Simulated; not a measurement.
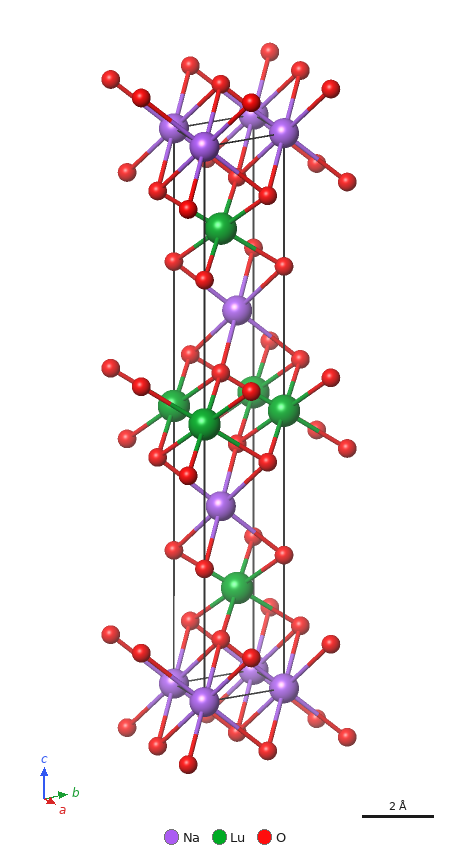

Drawn in the ball-and-stick manner and seen slightly off an axis. The wireframe shows the conventional unit cell. Some atoms of the next cells are drawn as well.

NaLuO2, α-NaFeO₂ type, space group R-3m (No. 166), a = 3.227 Å, b = 3.227 Å, c = 15.992 Å, α = 90.00°, β = 90.00°, γ = 120.00°. The structure was taken from a structure listed in the Materials Project. The cell was then strained or its atoms displaced on purpose. It went into a calculation with the program.

This one geometry was computed with an electronic-structure code (DFT, plane waves, PAW) at three levels of theory: HSE06, r2SCAN and PBE. It was relaxed with r2SCAN and then strained.

> Which level gives the highest pressure at this volume, and what does that say about its equilibrium volume?

Highest: PBE (14.1 GPa), which points to the largest equilibrium volume. Lowest, with the smallest volume: r2SCAN (10.1 GPa). Levels within 0.5 GPa of each other can't be told apart.

> How does the band gap change with the level of theory?

PBE: a gap of 4.13 eV, indirect; r2SCAN: a gap of 4.61 eV, indirect; HSE06: a gap of 6.03 eV, indirect.

> Collect the results in a table.

| level | cutoff (eV) | k-mesh of the run's cell | gap (eV) | pressure (GPa) |
| --- | --- | --- | --- | --- |
| HSE06 | 420 | 6×6×6 | 6.03 | 11.5 |
| r2SCAN | 500 | 10×10×10 | 4.61 | 10.1 |
| PBE | 420 | 10×10×10 | 4.13 | 14.1 |

Gaps are taken on the k-mesh, the band path or extra points of each run.

Wall-clock times with 4 atoms in the input: PBE single point, 5.9 s; r2SCAN single point, 12 s; HSE06 single point, 2.4 min. They ran on 4 threads of Arm Neoverse N1. Launch command: `dft run input.yaml --threads 4 --pin off --max-ram 3686MiB --backend cpu --events-out ev --progress --plain --runs-dir out`. The times give a sense of scale, and aren't a controlled comparison. The hosts were shared with other jobs. The program was a development build.
